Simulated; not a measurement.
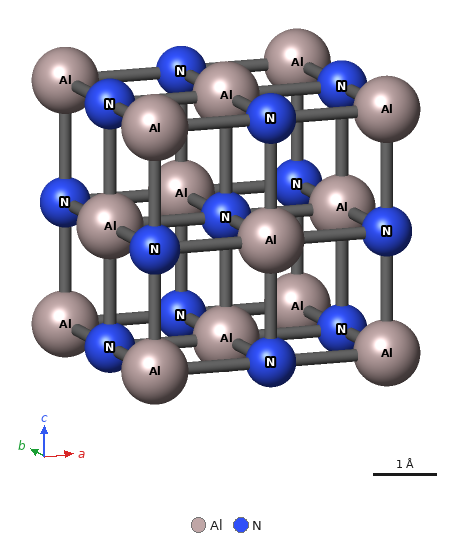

Fig. 1: The input geometry (ball-and-stick view of the cell 4 times as large as that of the calculation, set on its symmetry axes, seen slightly off an axis). Near neighbours in the crystal (not all of them lie inside the picture): Al has 6 N at 1.98 Å; N has 6 Al at 1.98 Å.

**AlN: band-structure calculation**

System: AlN (Fm-3m, 2 atoms in the cell).
Method: DFT, LDA, PAW with the program's default frozen-core files, scalar-relativistic, no spin polarisation.

The structure derives from an entry of the Crystallography Open Database. It belongs to a series of runs on one base structure; here: PAW files in place of LAPW.

## Input file
```yaml
crystal:
  lattice:
    - [0.0, 1.978, 1.978]
    - [1.978, 0.0, 1.978]
    - [1.978, 1.978, 0.0]
  atoms:
    - { symbol: Al, position: [0.0, 0.0, 0.0] }
    - { symbol: "N", position: [0.5, 0.5, 0.5] }
kpoints:
  mp_grid: { grid: [10, 10, 10] }
  band_path:
    path:
      - [0.0, 0.0, 0.0]
      - [0.5, 0.0, 0.5]
      - [0.625, 0.25, 0.625]
      - [0.375, 0.375, 0.75]
      - [0.0, 0.0, 0.0]
      - [0.5, 0.5, 0.5]
      - [0.5, 0.25, 0.75]
      - [0.5, 0.0, 0.5]
    npoints: 14
scf:
  occupations: { method: fermi_dirac, width: 0.02 }
hamiltonian:
  xc: lda
  pseudopotentials: { kind: paw }
output:
  forces: true
  stress: true
  eigenvalues: true
  efg: { contact_densities: true }
  populations: true
  bader: true
  dos: { projected: true, de: 0.2, e_range: [-14, 8] }
  write_density: true
  write_potential: true
  elf: true
  volumetric_format: npy
```

Hardware: 1 thread of Arm Neoverse V1, 24 GiB of memory available, shared host.

Launched with:
```bash
dft run input.yaml --threads 1 --pin off --max-ram 3072MiB --backend cpu --events-out ev --progress --plain --runs-dir out
```

## What the program printed
```
Engine: dft, aarch64-unknown-linux-gnu
Pseudopotentials: kind: paw
Pseudopotential: Al, paw, valence charge 3, recommended cutoff 420 eV (normal), Al.paw
Pseudopotential: N, paw, valence charge 5, recommended cutoff 420 eV (normal), N.paw
Functional definition: SPW92
  exchange = slater_x
  correlation = pw_c
Crystal: 2 atoms, lattice volume = 15.478 Å³
Basis set: ecut = 420 eV, 307 PW (Γ)
Bands: 8, of which v1, the nominal top of the filled ones, is band 4 counted from 1 (3 counted from 0)
Symmetry: 48 space group operations
Space group: Fm-3m (ITA 225), of the structure as read, at distance tolerance 2.5e-5 Å
k-points: 47 of 1000
Non-local potential: Al, projectors of the file, l = 0: 2, l = 1: 2, l = 2: 1
Non-local potential: N, projectors of the file, l = 0: 2, l = 1: 2, l = 2: 1
PAW form: soft (Blöchl's): semilocal exchange-correlation on the pseudo side does not see the compensation charge
PAW frozen core: Al, regenerated for the run's functional, and the local potential with it (the file was generated under x = pbe(κ = 0.804, μ = 0.2195149727645171), c = pbe(β = 0.06672455060314922))
PAW frozen core: N, regenerated for the run's functional, and the local potential with it (the file was generated under x = pbe(κ = 0.804, μ = 0.2195149727645171), c = pbe(β = 0.06672455060314922))
PAW one-centre angular grid: Al, 110 points (default); XC on 64 Gauss nodes
PAW one-centre angular grid: N, 110 points (default); XC on 64 Gauss nodes
Initial density: superposition of atomic densities (neutral atoms: chi_scale 0, normalization atom), corrected by the library's trained network
Initial wavefunctions: pseudopotential atomic-orbital guess
Functional: x = slater, c = lda
SCF iter   1: F=—  HF=-889.644209 eV  |F-HF|=—  |Δ(HF+E_count)|=         —  Δρ=1.07e-2  dr2=1.75e-2  ethr=1.77e-3  ⟨swp⟩=5.1  Hψ=2701  notcnv=0
preconditioner: auto → none  [insulator: Δε(μ)=4.931 eV  Ē_g=17.399 eV  σ=0.020 eV  W_gap=1.00  n_scr=0 (ndim 8)  ℏωp=26.7 eV  f_vac=0.000  D(μ)=0.00/eV (n_scr^D=0)  ε∞_Penn≈3.4]
SCF iter   2: F=—  HF=-889.638705 eV  |F-HF|=—  |Δ(HF+E_count)|=   5.50e-3  Δρ=4.75e-3  dr2=1.49e-3  ethr=2.18e-4  ⟨swp⟩=2.4  Hψ=989  notcnv=0
SCF iter   3: F=—  HF=-889.638200 eV  |F-HF|=—  |Δ(HF+E_count)|=   5.04e-4  Δρ=1.74e-3  dr2=1.67e-4  ethr=1.86e-5  ⟨swp⟩=2.4  Hψ=701  notcnv=0
SCF iter   4: F=—  HF=-889.638130 eV  |F-HF|=—  |Δ(HF+E_count)|=   7.06e-5  Δρ=1.66e-4  dr2=1.39e-6  ethr=2.09e-6  ⟨swp⟩=1.5  Hψ=438  notcnv=0
SCF iter   5: F=—  HF=-889.638132 eV  |F-HF|=—  |Δ(HF+E_count)|=   1.69e-6  Δρ=7.29e-6  dr2=1.98e-9  ethr=1.73e-8  ⟨swp⟩=2.2  Hψ=563  notcnv=0
SCF iter   6: F=-889.638132 eV  HF=-889.638132 eV  |F-HF|=4.79e-11  |Δ(HF+E_count)|=   1.58e-9  Δρ=1.06e-6  dr2=9.67e-11  ethr=2.48e-11  ⟨swp⟩=4.8  Hψ=1994  notcnv=0
SCF 1 converged in 6 iterations: F = -889.638132 eV  dr2 = 9.67e-11
  greatest PAW one-centre occupation: 0.781 electrons in one spin orbital (limit 2), on the N atom at site 1 (counted from 0), in its partial waves of l = 0
NSCF: frozen V_eff on 99 k-points
SCF converged after 6 iterations
Free energy (F): -889.638132 eV
Harris-Foulkes:  -889.638132 eV  (|F-HF|=4.79e-11)
Internal energy: -889.638132 eV  (E = F + TS)
E sigma→0 (E₀):  -889.638132 eV
Fermi energy:    14.431907 eV
--- Per-component energies (eV) ---
  E_band       = 42.556484
  E_kinetic    = 165.871530
  E_local      = -163.624209  (includes V_loc(G=0)·N_el)
  E_nonlocal   = 56.806517
  E_hartree    = 59.594935
  E_xc         = -103.082463
  E_vxc        = -110.849663  (∫ρ·V_xc dr)
  E_paw        = -562.134250  (= ΣΔE_a)
  E_vpaw       = -24.837756  (= ΣTr[D̂ρ^β])
  E_aug_tail   = 0.000092  (compensation charges beyond the density's cutoff)
  E_ewald      = -343.206044
  E_core_change = 0.135761  (= ΣΔE_core)
  E_smearing   = -0.000000  (= −TS)
  E_closure    = 0.000000  (closes the sum)
  Σ components = -889.638132   (vs F -889.638132, Δ=0.00e0)
--- Forces (eV/Å), atoms counted from 1 ---
  atom   1  Al    -0.00000000     0.00000000     0.00000000
  atom   2  N      0.00000000    -0.00000000     0.00000000
  max |Σ_I F_I| component: 1.02e-29 eV/Å
--- Stress (GPa, compression-positive) ---
       12.440158       0.000000       0.000000
       -0.000000      12.440158      -0.000000
        0.000000       0.000000      12.440158
  P = ⅓ Tr σ = 12.4402 GPa (124.402 kbar)
--- PAW observables at the nuclei: V_zz in 10²¹ V/m², potentials from the cell's mean, atoms counted from 1 ---
  atom   1  Al V_zz =    -0.000000   η = 0.0000   by run symmetry: forbidden
            electrostatic potential = -1235.756139 V   contact ρ = 9978.889543 e/Å³
  atom   2  N  V_zz =    +0.000000   η = 0.0000   by run symmetry: forbidden
            electrostatic potential = -521.452116 V   contact ρ = 1388.450886 e/Å³
--- Band table (eV; the first three rows and the last of 47) ---
  k-point 0: bands = ["-6.1106", "11.8979", "11.8979", "11.8979", "18.6240", "24.0663", "24.0663", "24.0663"]
  k-point 1: bands = ["-5.8906", "10.8833", "11.7579", "11.7579", "19.1801", "23.2179", "24.4012", "24.4012"]
  k-point 2: bands = ["-5.2483", "8.6676", "11.4221", "11.4221", "19.5656", "22.9845", "24.7397", "24.7397"]
  k-point 46: bands = ["-1.2431", "5.1933", "6.5286", "7.8762", "20.0305", "21.2864", "24.2531", "25.4050"]
--- Löwdin populations: 2 sites ---
  site symbol       q [e]
     0     Al      1.9089
     1      N      6.0113
  spilling = 0.009978 (of n_electrons = 8.000000)
--- Bader charges: 2 sites ---
  site symbol  charge [e]  shift [e]
     0     Al      2.4751     0.0010
     1      N     -2.4751     0.0010
  estimated error of the sums over rays = 3.4e-4 e
```

## File bader_charges.tsv
```
# site	symbol	x_ang	y_ang	z_ang	partial_charge_e	electrons	volume_ang3	relative_density_drop	shared_charge_e	partial_wave_shift_e
# quadrature_error_electrons = 3.4e-4
0	Al	0.0000	0.0000	0.0000	2.47508	10.52492	3.20	-	2.47508	0.00099
1	N	1.9780	1.9780	1.9780	-2.47508	9.47508	12.28	-	-2.47508	0.00099
```

## File dos.tsv
```
# E-E_F[eV]	g_bin_mean(E)[states/eV]	N(E)
# format = dft-dos/2
# fermi_ev = 14.431907
# fermi_mp_grid = 10 10 10
# fermi_mp_shift = 0 0 0
# g_bin_mean(E): the states in a bin one row spacing wide, centred on E, divided by that spacing. States that the method places at a single energy (under output.dos.method: tetrahedron, those of a tetrahedron whose four corners have one energy) are counted whole in the row whose bin holds that energy (on the edge of two bins, in the lower row). The sum of g_bin_mean over a run of rows, times the row spacing, is the number of states from half a spacing under the first of them to half a spacing over the last (a plain sum, not the trapezoid rule).
-14.000000	0.000000e0	2.000000e0
-13.800000	0.000000e0	2.000000e0
-13.600000	0.000000e0	2.000000e0
-13.400000	0.000000e0	2.000000e0
-13.200000	0.000000e0	2.000000e0
-13.000000	0.000000e0	2.000000e0
-12.800000	0.000000e0	2.000000e0
-12.600000	0.000000e0	2.000000e0
-12.400000	0.000000e0	2.000000e0
-12.200000	0.000000e0	2.000000e0
-12.000000	0.000000e0	2.000000e0
-11.800000	0.000000e0	2.000000e0
-11.600000	0.000000e0	2.000000e0
-11.400000	2.796654e-9	2.000000e0
-11.200000	1.378329e-2	2.000351e0
-11.000000	9.515194e-2	2.009249e0
-10.800000	1.986299e-1	2.039891e0
-10.600000	2.403184e-1	2.084796e0
-10.400000	2.885958e-1	2.136729e0
-10.200000	4.066175e-1	2.203611e0
-10.000000	6.173525e-1	2.305290e0
-9.800000	8.648499e-1	2.449267e0
-9.600000	1.207493e0	2.669735e0
-9.400000	1.165652e0	2.904418e0
-9.200000	1.056844e0	3.131679e0
-9.000000	4.966469e-1	3.288857e0
-8.800000	3.431212e-1	3.366335e0
-8.600000	3.261558e-1	3.430999e0
-8.400000	3.826522e-1	3.500313e0
-8.200000	5.059287e-1	3.587247e0
-8.000000	5.595542e-1	3.699420e0
-7.800000	5.468609e-1	3.807637e0
-7.600000	5.886944e-1	3.921144e0
-7.400000	6.025636e-1	4.041444e0
-7.200000	5.884342e-1	4.160757e0
-7.000000	5.771339e-1	4.277168e0
-6.800000	5.654631e-1	4.391384e0
-6.600000	5.633315e-1	4.503910e0
-6.400000	5.995992e-1	4.618937e0
-6.200000	7.105915e-1	4.748562e0
-6.000000	7.501791e-1	4.895999e0
-5.800000	8.622251e-1	5.053709e0
-5.600000	1.063437e0	5.250165e0
-5.400000	1.212436e0	5.476585e0
-5.200000	1.156483e0	5.716459e0
-5.000000	1.149577e0	5.944810e0
-4.800000	1.176207e0	6.179079e0
-4.600000	1.161322e0	6.412769e0
-4.400000	1.182103e0	6.645201e0
-4.200000	1.236815e0	6.888342e0
-4.000000	1.220389e0	7.135116e0
-3.800000	1.143052e0	7.378289e0
-3.600000	8.040778e-1	7.570544e0
-3.400000	6.276343e-1	7.711830e0
-3.200000	5.033091e-1	7.825531e0
-3.000000	3.623599e-1	7.912509e0
-2.800000	2.259286e-1	7.969185e0
-2.600000	5.044552e-2	7.999412e0
-2.400000	0.000000e0	8.000000e0
-2.200000	0.000000e0	8.000000e0
-2.000000	0.000000e0	8.000000e0
-1.800000	0.000000e0	8.000000e0
-1.600000	0.000000e0	8.000000e0
-1.400000	0.000000e0	8.000000e0
-1.200000	0.000000e0	8.000000e0
-1.000000	0.000000e0	8.000000e0
-0.800000	0.000000e0	8.000000e0
-0.600000	0.000000e0	8.000000e0
-0.400000	0.000000e0	8.000000e0
-0.200000	0.000000e0	8.000000e0
0.000000	0.000000e0	8.000000e0
0.200000	0.000000e0	8.000000e0
0.400000	0.000000e0	8.000000e0
0.600000	0.000000e0	8.000000e0
0.800000	0.000000e0	8.000000e0
1.000000	0.000000e0	8.000000e0
1.200000	0.000000e0	8.000000e0
1.400000	0.000000e0	8.000000e0
1.600000	0.000000e0	8.000000e0
1.800000	0.000000e0	8.000000e0
2.000000	0.000000e0	8.000000e0
2.200000	0.000000e0	8.000000e0
2.400000	0.000000e0	8.000000e0
2.600000	7.707203e-3	8.000091e0
2.800000	7.091109e-2	8.006478e0
3.000000	9.546046e-2	8.024231e0
3.200000	1.396340e-1	8.047606e0
3.400000	1.930023e-1	8.080520e0
3.600000	2.619949e-1	8.125622e0
3.800000	3.307440e-1	8.185826e0
4.000000	3.568639e-1	8.254846e0
4.200000	4.059811e-1	8.330451e0
4.400000	4.951355e-1	8.419037e0
4.600000	6.299187e-1	8.530674e0
4.800000	7.885015e-1	8.672005e0
5.000000	1.057191e0	8.855231e0
5.200000	1.255151e0	9.087995e0
5.400000	1.426168e0	9.357047e0
5.600000	1.447387e0	9.649572e0
5.800000	1.199433e0	9.924162e0
6.000000	8.033985e-1	1.012364e1
6.200000	6.024664e-1	1.025512e1
6.400000	5.429277e-1	1.037119e1
6.600000	4.298901e-1	1.046669e1
6.800000	4.177496e-1	1.054826e1
7.000000	5.957564e-1	1.064373e1
7.200000	9.553116e-1	1.079735e1
7.400000	1.196079e0	1.101796e1
7.600000	1.285272e0	1.127106e1
7.800000	1.044150e0	1.151446e1
8.000000	7.034100e-1	1.167967e1
```

## File rho_z.tsv
```
# z_ang	rho[e/angstrom^3]
# format = dft-planar-average/11
# lattice	0.000000000	1.978000000	1.978000000
# lattice	1.978000000	0.000000000	1.978000000
# lattice	1.978000000	1.978000000	0.000000000
# sites	2
# site	13	0.000000000	0.000000000	0.000000000
# site	7	1.978000000	1.978000000	1.978000000
0.000000	2.148930e-1
0.139866	2.248794e-1
0.279731	2.551715e-1
0.419597	3.067066e-1
0.559463	3.804382e-1
0.699329	4.767425e-1
0.839194	5.917693e-1
0.979060	7.099942e-1
1.118926	8.070372e-1
1.258791	8.660262e-1
1.398657	8.849723e-1
1.538523	8.660262e-1
1.678389	8.070372e-1
1.818254	7.099942e-1
1.958120	5.917693e-1
2.097986	4.767425e-1
2.237852	3.804382e-1
2.377717	3.067066e-1
2.517583	2.551715e-1
2.657449	2.248794e-1
```

## File v_z.tsv
```
# z_ang	v_es[eV]	v_tot[eV]
# format = dft-planar-average/11
# xc	lda
# density_cutoff_ev	1680
# datasets	Al=:simpson_from_first_knot:soft:shift=-2310594	N=:simpson_from_first_knot:soft:shift=-528844
# lattice	0.000000000	1.978000000	1.978000000
# lattice	1.978000000	0.000000000	1.978000000
# lattice	1.978000000	1.978000000	0.000000000
# sites	2
# site	13	0.000000000	0.000000000	0.000000000
# site	7	1.978000000	1.978000000	1.978000000
0.000000	5.425106e0	-6.400876e0
0.139866	5.426250e0	-6.419186e0
0.279731	5.431915e0	-6.468301e0
0.419597	5.476813e0	-6.515934e0
0.559463	5.372161e0	-6.774427e0
0.699329	4.950118e0	-7.441434e0
0.839194	4.329756e0	-8.391251e0
0.979060	3.620482e0	-9.448253e0
1.118926	2.887395e0	-1.046446e1
1.258791	2.280253e0	-1.124641e1
1.398657	2.035353e0	-1.154961e1
1.538523	2.280253e0	-1.124641e1
1.678389	2.887395e0	-1.046446e1
1.818254	3.620482e0	-9.448253e0
1.958120	4.329756e0	-8.391251e0
2.097986	4.950118e0	-7.441434e0
2.237852	5.372161e0	-6.774427e0
2.377717	5.476813e0	-6.515934e0
2.517583	5.431915e0	-6.468301e0
2.657449	5.426250e0	-6.419186e0
```

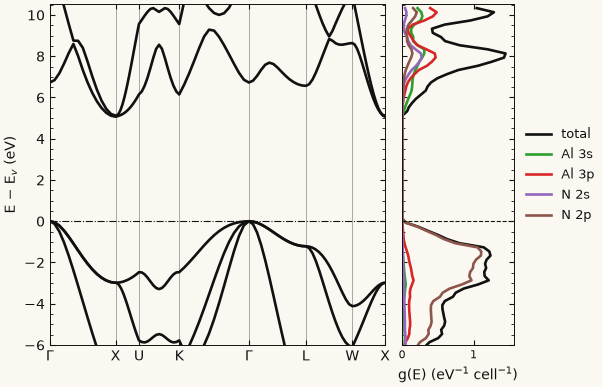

Fig. 2: Band structure along Γ–X–U–K–Γ–L–W–X and density of states (projected on Löwdin-orthogonalised atomic shells), with energies from the valence-band top. There is a gap of 5.07 eV on this path, indirect, from Γ to X.

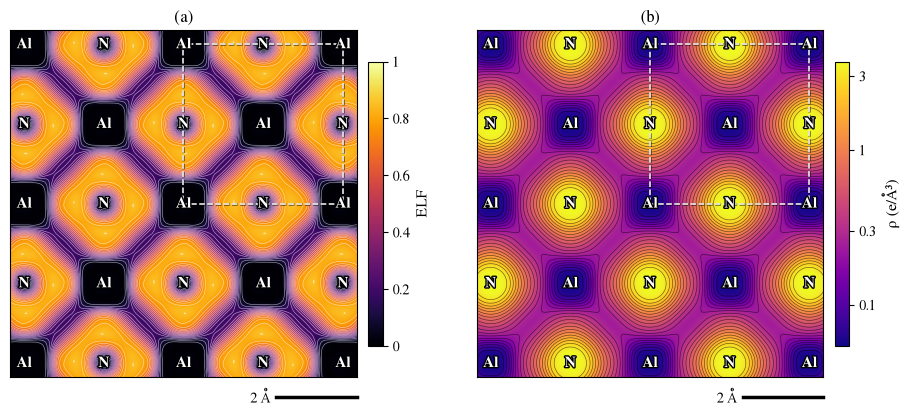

Fig. 3: (a) ELF; (b) valence charge density (pseudo) on the (100) plane of the conventional cell. The section cuts through Al and N sites. Al–N (1.98 Å): ρ is about 0.57 e/Å³ halfway; the ELF is about 0.80 at the midpoint. Away from the nuclei the density in this plane falls to 0.23 e/Å³ at its lowest. The plotted fields are those of the smooth pseudo-waves, so they aren't physical inside the PAW spheres.

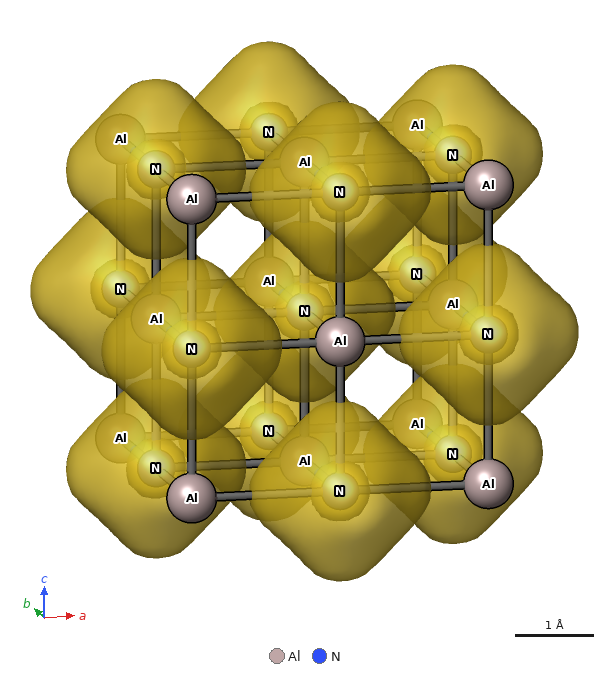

Fig. 4: Isosurface of the electron localisation function at 0.6 (yellow), seen slightly off an axis. Only the valence region is drawn (cores and ρ < 0.01 e/Å³ removed). Sticks mark near contacts. The outline is the cell set on symmetry axes. Values along some short contacts: Al–N (1.98 Å): the ELF is about 0.80 at the midpoint.

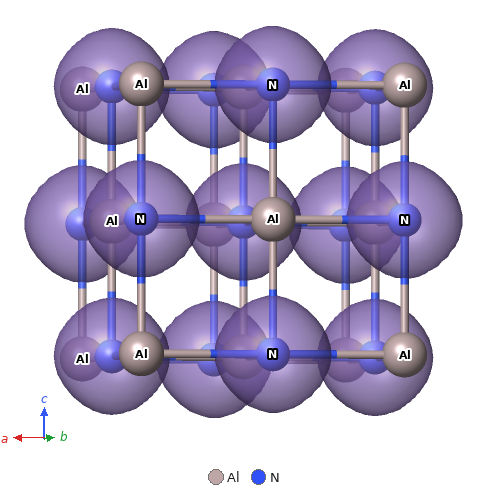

Fig. 5: Isosurface of the valence electron density at 0.8 e/Å³ (purple), seen at an oblique angle. Sticks mark near contacts. The outline is the cell set on symmetry axes. At this value the density breaks into separate islands; it holds about 50 % of the electrons treated as valence. It is pinched off along the Al–N (1.98 Å) contacts. On the grid the lowest density along these lines, outside the cores, is 0.47 e/Å³ (Al–N, 1.98 Å).

## Summary

```tsv
quantity	value
outcome	converged
space group (tolerance 0.01 Å)	Fm-3m (225)
electrons treated	8
free energy	−889.6381 eV
Fermi energy	14.432 eV
gap on the k-point mesh	5.07 eV
pressure	12.44 GPa
field gradient V_zz (10²¹ V/m²)	zero at all sites
largest force (length of the vector)	under 0.001 eV/Å
wall time	13 s
peak memory	0.28 GiB
```

## Notes

The cell is under a pressure of 12.4 GPa at this level, so it is not at its volume of zero pressure.
